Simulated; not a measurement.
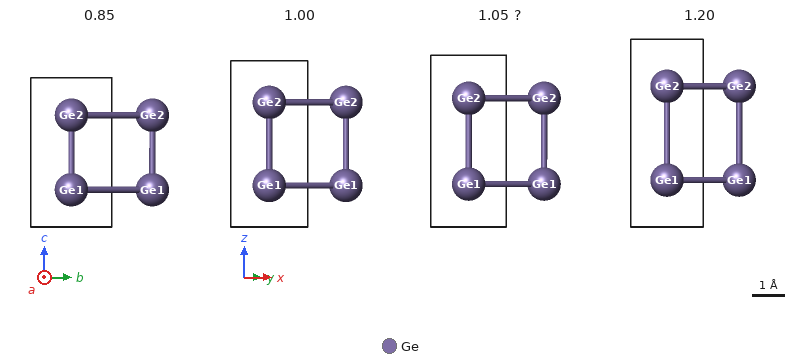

A scan of solid Ge (Cmcm): the ratio of the cell's length along z to its lengths across, counted as 1 for the reference, is changed at fixed volume (a c/a path), with the atoms kept at their fractional coordinates. x, y and z are the Cartesian axes of the input. The picture is a ball-and-stick view of the cell of the calculation, repeated 3 × 2 × 1 with one cell outlined, seen along the a axis.

Theory: DFT r2SCAN, scalar-relativistic, plane waves, PAW. (plane-wave cutoff 500 eV; k-point mesh 26 × 26 × 12; occupations gaussian; smearing width 0.15 eV; no spin polarisation). Energies (free energies at the smearing named) are counted from the relaxed crystal.

```tsv
axial ratio over its reference value	energy change (meV/atom)
0.85	214.3
0.92	53.2
0.96	12.6
1.00	0.0
1.05	?
1.10	61.2
1.20	203.4
```

**Fill in the missing row.**

A straight line between the two neighbours gives 30.6 meV/atom. A cubic through the four nearest rows (0.96, 1.00, 1.10, 1.20) gives, with Lagrange weights, (−0.2790)(12.6) + (0.8437)(0.0) + (0.4821)(61.2) + (−0.0469)(203.4) = 16.4 meV/atom. The calculation gives 16.5 meV/atom, so the cubic is 0.1 meV/atom too low and the straight line 14.1 meV/atom too high, as the curve bends upwards here.

The whole profile:

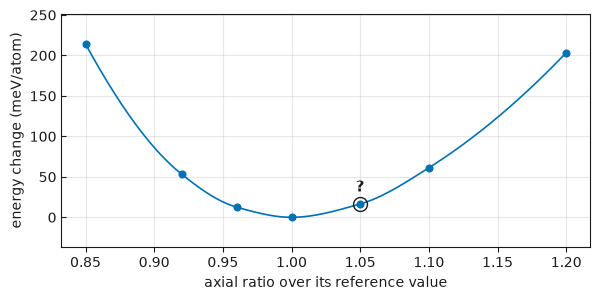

Run times: 7 of the runs behind this (r2SCAN single point; inputs of 2 atoms) needed 24 to 32 s of wall time each (median 25 s), on one thread of AMD EPYC 9R45 (Zen 5). Launch command: `dft run input.yaml --threads 1 --pin off --max-ram 2560MiB --backend cpu --events-out ev --progress --plain --runs-dir out`. The hosts were shared, and the program was a development build.
